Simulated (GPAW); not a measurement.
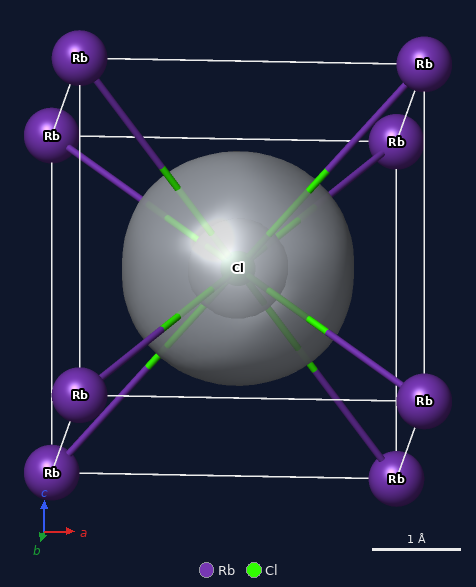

Figure 1: RbCl. Isosurface of the ELF at 0.65 (grey), seen at an oblique angle. Only the valence region is drawn (cores and ρ < 0.01 e/Å³ removed). Sticks mark near contacts.

Space group Pm-3m; a structure from a database of computed crystals, not necessarily the ambient phase.

Method: GPAW Kohn-Sham DFT of a periodic cell, PBE, GPAW PAW data sets (gpaw-data 1.2.1) in GPAW 26.7.0.

In a PAW calculation such maps are meaningful between the atoms, not at the nuclei.

Question: Identify the bonds, lone pairs and shells in this picture.

Answer: The ELF exceeds this value in one region wrapped around Cl (its valence shell), counted in one cell of 2 atoms. Any copies at cell faces, edges or corners count once. Along the contacts the grid gives the following. Rb–Cl (3.41 Å): the ELF is about 0.05 at the midpoint: a closed-shell, largely ionic contact.

Question: Does the calculation give a band gap?

Answer: It is gapped, with a Kohn–Sham gap of 5.0 eV on the k-point mesh (the band edges may lie off the mesh, which would make the gap smaller).

Cost: the PBE single point behind this (2 atoms in its input) took 12 s (wall time) on one thread of Arm Neoverse V1. The host was shared with other jobs, which can slow a run.
